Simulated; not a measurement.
Structure data:

```
CELL_PARAMETERS angstrom
5.13257 0.00000 0.00000
0.00000 9.74138 0.00000
-1.21835 0.00000 5.00072
ATOMIC_POSITIONS crystal
Li 0.00000 0.65306 0.50000
Li 0.50000 0.84694 0.50000
Nb 0.00000 0.83905 0.00000
Nb 0.50000 0.66095 0.00000
O 0.79901 0.00000 0.78970
O 0.20099 0.00000 0.21030
O 0.73976 0.70260 0.76274
O 0.26024 0.70260 0.23726
O 0.76024 0.79740 0.23726
O 0.23976 0.79740 0.76274
Li 0.50000 0.15306 0.50000
Li 0.00000 0.34694 0.50000
Nb 0.50000 0.33905 0.00000
Nb 0.00000 0.16095 0.00000
O 0.29901 0.50000 0.78970
O 0.70099 0.50000 0.21030
O 0.23976 0.20260 0.76274
O 0.76024 0.20260 0.23726
O 0.26024 0.29740 0.23726
O 0.73976 0.29740 0.76274
```

Question: Before looking at a picture, describe the arrangement of atoms.

Answer: Its composition is LiNbO3. The lattice is base-centred monoclinic and the space group C2/m (No. 12). Cell content 4 Li, 4 Nb, 12 O; Z = 4. The polyhedra are NbO6 octahedra; they share edges. Li is coordinated by six O at 2.13 to 2.39 Å. Each Nb atom is coordinated by six O in a distorted octahedral arrangement at 1.97 to 2.07 Å. O is linked to two Li and two Nb (2.13 to 2.39 Å to Li, 1.97 to 2.07 Å to Nb). Some metal-metal contacts may not be counted. With all bonds counted the structure is a three-dimensional framework. Leaving out the bonds to Li, what remains is NbO3 layers parallel to (001).

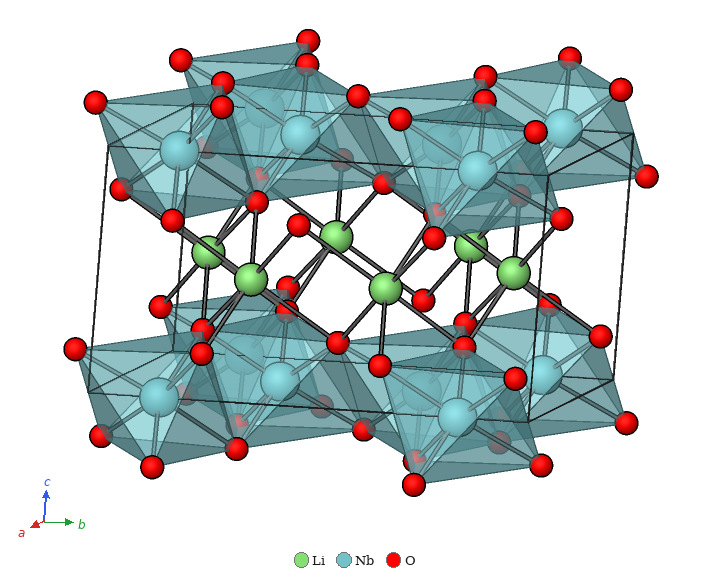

The crystal in a polyhedral representation, seen slightly off an axis. The edges of the conventional unit cell are marked. Some atoms of the next cells are drawn as well. Colours: lithium green, niobium teal, oxygen red.

Origin of the cell: a structure listed in the Materials Project. Earlier steps of the study, as a rule a relaxation of our own, may have changed the cell and positions, so they can lie some per cent off the listed ones. The program was used for an electronic-structure calculation on it.

At this level of theory the run's own cell isn't at rest (stretched, at -9 GPa and forces up to 1.3 eV/Å), so its distances can differ from those at equilibrium, the more so the softer the solid.

Time and hardware: a run of the r2SCAN single point behind this (10 atoms in its input) needed 10 s of wall time on 2 threads of Intel Xeon Platinum 8375C (Ice Lake), with a peak memory of 0.86 GiB. Command: `dft run input.yaml --threads 2 --pin off --max-ram 5120MiB --backend cpu --events-out ev --progress --plain --runs-dir out`. The host was shared with other jobs. The program was a development build.
